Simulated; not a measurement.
# SnO$_{2}$: what the fields show

Input

```
crystal:
  lattice:
    - [4.7212714757, 0.0885238402, 0.0]
    - [0.0885796216, 4.7242464866, 0.0]
    - [0.0, 0.0, 3.1900194031]
  atoms:
    - { symbol: Sn, position: [0.5, 0.5, 0.5] }
    - { symbol: Sn, position: [0.0, 0.0, 0.0] }
    - { symbol: O, position: [0.3055669669, 0.3065721211, 0.0] }
    - { symbol: O, position: [0.8055669669, 0.1934278789, 0.5] }
    - { symbol: O, position: [0.1944330331, 0.8065721211, 0.5] }
    - { symbol: O, position: [0.6944330331, 0.6934278789, 0.0] }
basis:
  ecutwfc: 420
kpoints:
  mp_grid: { grid: [6, 6, 8] }
hamiltonian:
  xc: lda
scf:
  occupations: { method: gaussian, width: 0.05 }
output:
  forces: true
  stress: true
  eigenvalues: true
  write_density: true
  write_potential: true
  elf: true
  volumetric_format: npy
```

Run with:

```sh
dft run input.yaml --threads 1 --pin off --max-ram 2560MiB --backend cpu --events-out ev --progress --plain --runs-dir out
```

Below, planes, directions and counts refer to the conventional cell (a = 6.55 Å, b = 6.80 Å, c = 3.19 Å, α = 90.00°, β = 90.00°, γ = 90.04°).

Space group Cmmm (the run itself found P2/m); a structure from a database of computed crystals, not necessarily the ambient phase; changed on purpose from its base cell (strain +0.0375 x Voigt [0, 0, 0, 0, 0, 1], atoms carried along).

Method: DFT LDA, scalar-relativistic, plane waves, PAW.

The density is the valence pseudo-density of a PAW calculation; it isn't the true density close to the nuclei.

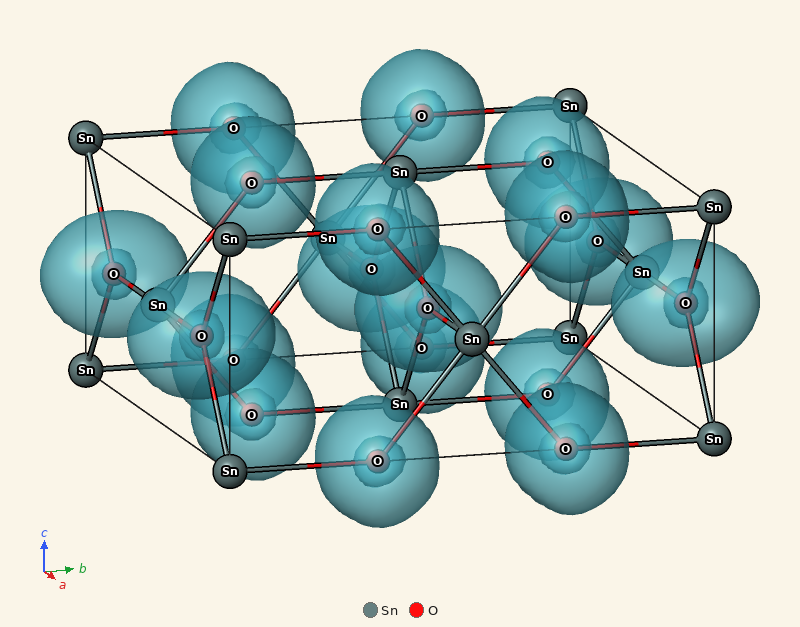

Figure 1. Isosurface of the electron localisation function at 0.65 (cyan), seen slightly off an axis. Core shells and regions of very low density are left out. Sticks mark near contacts.

### What do the ELF domains correspond to?

At this value the surface marks out eight regions wrapped around O (the valence shell of each), counted in one cell of 12 atoms. Any copies at cell faces, edges or corners count once. Profiles from the grid: Sn–O (2.01 Å): the ELF peaks at about 0.80 in the valence shell of O, 0.6 Å from its nucleus, and is about 0.25 at the midpoint; no localised pair shows between them. Sn–O (2.07 Å): the ELF peaks at about 0.80 in the valence shell of O, 0.6 Å from its nucleus, and is about 0.25 at the midpoint: no localised pair shows between them.

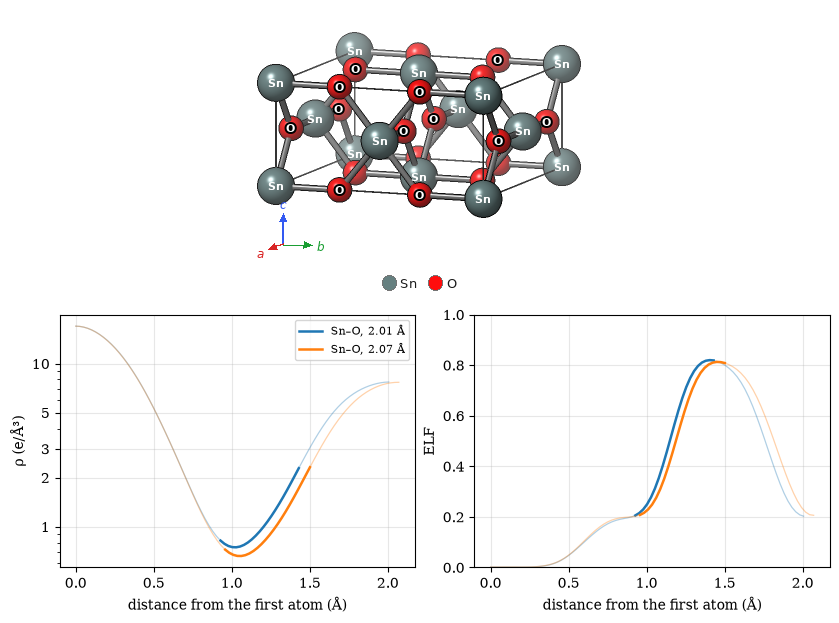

Figure 2. Valence pseudo-density and electron localisation function along straight lines between neighbouring atoms. Thin, pale parts lie inside the atomic spheres. The structure is drawn too.

### Compare the contacts.

Sn–O (2.01 Å): ρ is about 0.75 e/Å³ halfway; the ELF peaks at about 0.80 in the valence shell of O, 0.6 Å from its nucleus, and is about 0.25 at the midpoint; no shared electron pair shows on this line.
Sn–O (2.07 Å): ρ is about 0.66 e/Å³ halfway; the ELF peaks at about 0.80 in the valence shell of O, 0.6 Å from its nucleus, and is about 0.25 at the midpoint (no shared electron pair shows on this line).

### Metal or insulator at this level of theory?

It is gapped, with a Kohn–Sham gap of 1.2 eV on the k-point mesh, an upper bound to the gap of this method.

Timing: the LDA single point behind this (6 atoms in its input) took 31 s of wall time on one thread of Intel Xeon at 2.5 GHz (Skylake/Cascade Lake), with a peak memory of 0.46 GiB. The host was shared, so the time is rough. The program was a development build.
